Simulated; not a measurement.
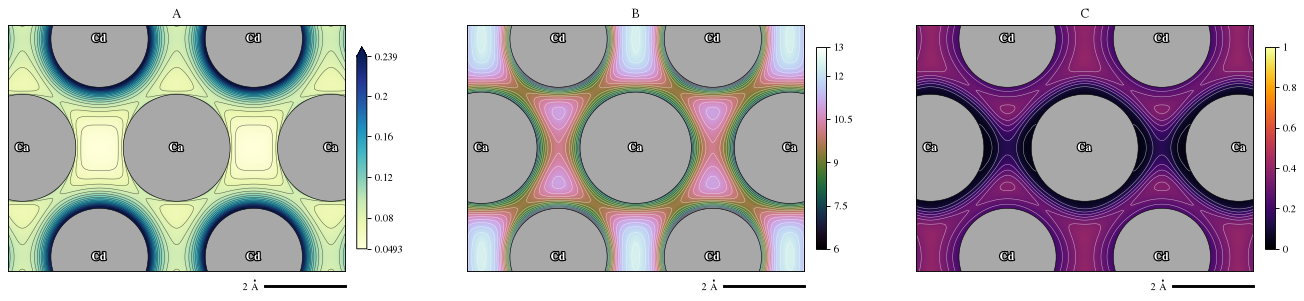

CaCd: 3 fields on the (011) plane of the conventional cell, with unlabelled colour scales. Grey discs cover the atomic cores.

Space group Pm-3m; a structure from a database of computed crystals, not necessarily the ambient phase.

Theory: DFT PBE, scalar-relativistic, plane waves, PAW.

**The panels show electron localisation function, electrostatic potential energy of an electron and valence pseudo-density in some order. Assign them.**

Panel A: valence pseudo-density. Panel B: electrostatic potential energy of an electron (low next to the atoms, rising into the space between them). Panel C: electron localisation function. From the grid: Ca–Cd (3.33 Å): ρ is about 0.1 e/Å³ halfway, with its minimum of 0.09 e/Å³ about 1.5 Å from Ca; the ELF is about 0.25 at the midpoint (no shared electron pair shows on this line).

A run of the PBE cell relaxation behind this (2 atoms in its input) needed 22 s of wall time on one thread of Arm Neoverse V1. The host was shared, and the program was a development build.
